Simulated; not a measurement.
System: ZrO₂, space group Fm-3m (No. 225).

Structure:
```xyz
3
Lattice="0.0000 2.5321 2.5321 2.5321 0.0000 2.5321 2.5321 2.5321 0.0000" Properties=species:S:1:pos:R:3 pbc="T T T"
Zr    0.0000    0.0000    0.0000
O     1.2661    1.2661    1.2661
O     3.7982    3.7982    3.7982
```

One of the inputs:
```
crystal:
  lattice:
    - [0.0, 2.5320190108, 2.5320190108]
    - [2.5320190108, 0.0, 2.5320190108]
    - [2.5320190108, 2.5320190108, 0.0]
  atoms:
    - { symbol: Zr, position: [0.0, 0.0, 0.0] }
    - { symbol: O, position: [0.25, 0.25, 0.25] }
    - { symbol: O, position: [0.75, 0.75, 0.75] }
basis:
  ecutwfc: 420
kpoints:
  mp_grid: { grid: [8, 8, 8] }
hamiltonian:
  xc: pbesol
scf:
  occupations: { method: fixed }
output:
  eigenvalues: true
phonons:
  method: dfpt
  dielectric: true
  rigid_motions: translations
  eigenvectors: true
```

Command:
```bash
dft run input.yaml --threads 1 --pin off --max-ram 3072MiB --backend cpu --events-out ev --progress --plain --runs-dir out
```

Method: mode Grüneisen parameters, minus d ln(frequency) over d ln(volume), from cells at 0.98 and 1.02 times the rest volume with shape and atoms relaxed, modes matched by rank; plane waves with PAW datasets, Γ-centred k mesh. Level: PBEsol, no spin polarisation.

```csv
setting,value
wave cutoff,420 eV
k mesh,8×8×8
occupations,fixed
phonon method,linear response
q mesh,1×1×1
```

Describe the result: the mode Grüneisen parameters against frequency.

They run from 1.52 to 4.61; none is negative, so every mode shown stiffens under compression.

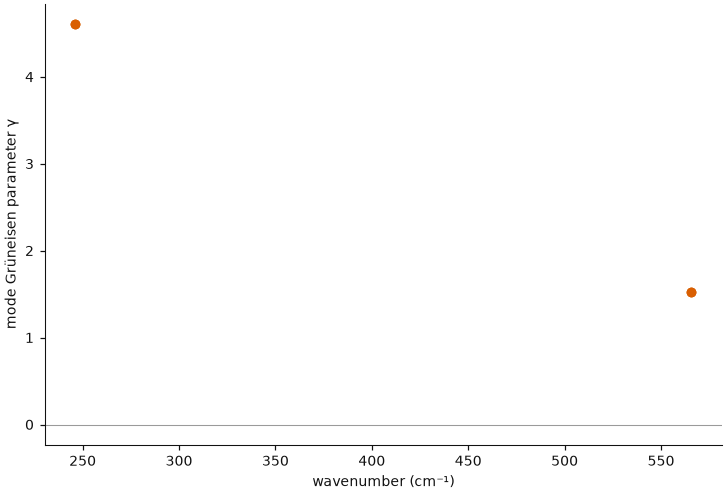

Wall time of the runs: PBEsol single point (2 runs, 3 atoms), 0.53 to 0.55 s each; PBEsol cell relaxation (3 atoms), 5.7 s; PBEsol phonon run (3 runs), 9.6 s to 6.3 min each. They ran on one thread of various AMD EPYC and Arm Neoverse processors. Each time covers all that its run computed. The hosts were shared, and the program was a development build.
